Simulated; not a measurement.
Structure data:

```yaml
crystal:
  lattice:
    - [4.04151, 0.00000, 0.00000]
    - [-2.02075, 3.50005, 0.00000]
    - [0.00000, 0.00000, 22.81035]
  atoms:
    - { symbol: Y, position: [0.66667, 0.33333, 0.83333] }
    - { symbol: Rb, position: [0.00000, 0.00000, 0.00000] }
    - { symbol: S, position: [0.33333, 0.66667, 0.89757] }
    - { symbol: S, position: [0.00000, 0.00000, 0.76910] }
    - { symbol: Y, position: [0.33333, 0.66667, 0.16667] }
    - { symbol: Rb, position: [0.66667, 0.33333, 0.33333] }
    - { symbol: S, position: [0.00000, 0.00000, 0.23090] }
    - { symbol: S, position: [0.66667, 0.33333, 0.10243] }
    - { symbol: Y, position: [0.00000, 0.00000, 0.50000] }
    - { symbol: Rb, position: [0.33333, 0.66667, 0.66667] }
    - { symbol: S, position: [0.66667, 0.33333, 0.56423] }
    - { symbol: S, position: [0.33333, 0.66667, 0.43577] }
```

**What crystal do these data define?**

The structure is one of RbYS₂. The lattice is rhombohedral (trigonal R) and the space group R-3m (No. 166). Atoms per cell: 12 (3 Rb, 3 Y, 6 S). The neighbours of Y are six S in an octahedral arrangement at 2.76 Å. Around each Rb lie six S at 3.30 Å. S bonds to three Y and three Rb in a distorted octahedral arrangement (2.76 Å to Y, 3.30 Å to Rb). With all bonds counted the structure is a three-dimensional framework. Leaving out the bonds to Rb, what remains is YS2 layers parallel to (001).

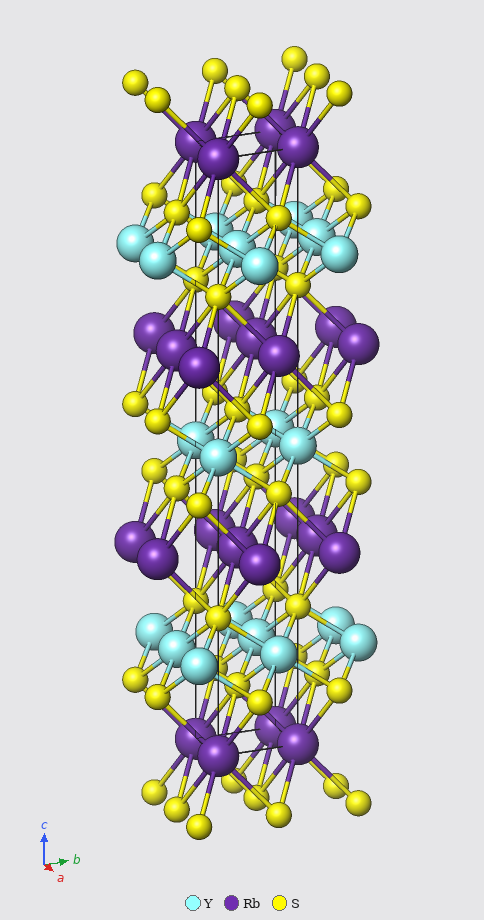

The crystal in a ball-and-stick representation, seen slightly off an axis. Lines trace the edges of the conventional unit cell. Bonded atoms from the next cells complete the picture. Colours: rubidium purple, yttrium light teal, sulfur yellow.

The structure is a measured structure from the Crystallography Open Database, scaled to 99.8 % of the listed volume; no relaxation was done. An electronic-structure calculation with the program was run on it.

Run time: the run behind this (4 atoms in its input) took 27 s of wall time on one thread (processor not recorded). The program was a development build.
